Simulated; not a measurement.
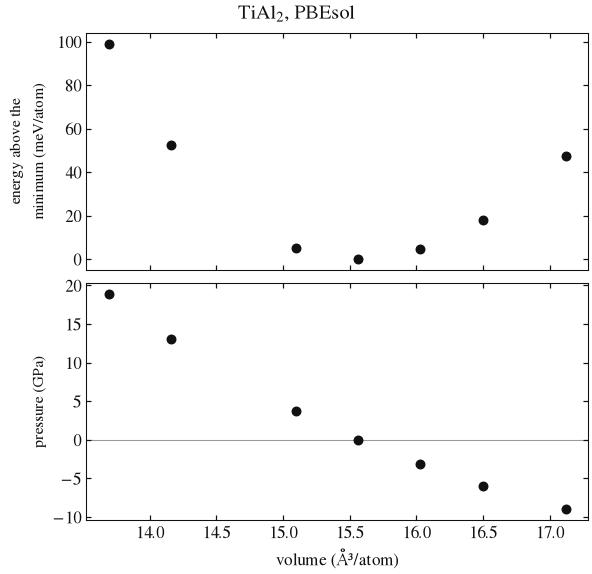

The plot gives the computed energy above the minimum and pressure against volume for TiAl₂, space group Cmmm (No. 65).

The given structure:
```yaml
crystal:
  lattice:
    - [1.95033, -6.02628, 0.00000]
    - [1.95033, 6.02628, 0.00000]
    - [0.00000, 0.00000, 3.97242]
  atoms:
    - { symbol: Ti, position: [0.65622, 0.34378, 0.00000] }
    - { symbol: Ti, position: [0.34378, 0.65622, 0.00000] }
    - { symbol: Al, position: [0.00000, 0.00000, 0.00000] }
    - { symbol: Al, position: [0.82710, 0.17290, 0.50000] }
    - { symbol: Al, position: [0.17290, 0.82710, 0.50000] }
    - { symbol: Al, position: [0.50000, 0.50000, 0.50000] }
```

Method: third-order Birch-Murnaghan fit to density functional energies at scaled volumes of the given relaxed cell, shape and atoms relaxed at each volume (as far as symmetry leaves them free); energies count from the fitted minimum; plane waves with PAW datasets, Γ-centred k mesh. Level: PBEsol, no spin polarisation.

- wave cutoff: 420 eV
- k mesh: 10×10×10
- occupations: Gaussian
- smearing width: 0.1 eV

The point at volume 14.629 Å³/atom is left out of the plot. What does the calculation give there?

```json
{"volume (Å³/atom)": "14.629", "energy above the minimum (meV/atom)": "22.2", "pressure (GPa)": "8.03"}
```

Wall time of the runs with 6 atoms in the input, where recorded: PBEsol fixed-volume relaxation (7 runs), 73 s to 1.9 min each; PBEsol cell relaxation, 2.7 min. They ran on one thread of various AMD EPYC and Arm Neoverse processors. This isn't a like-for-like benchmark. The hosts were shared, and the program was a development build.
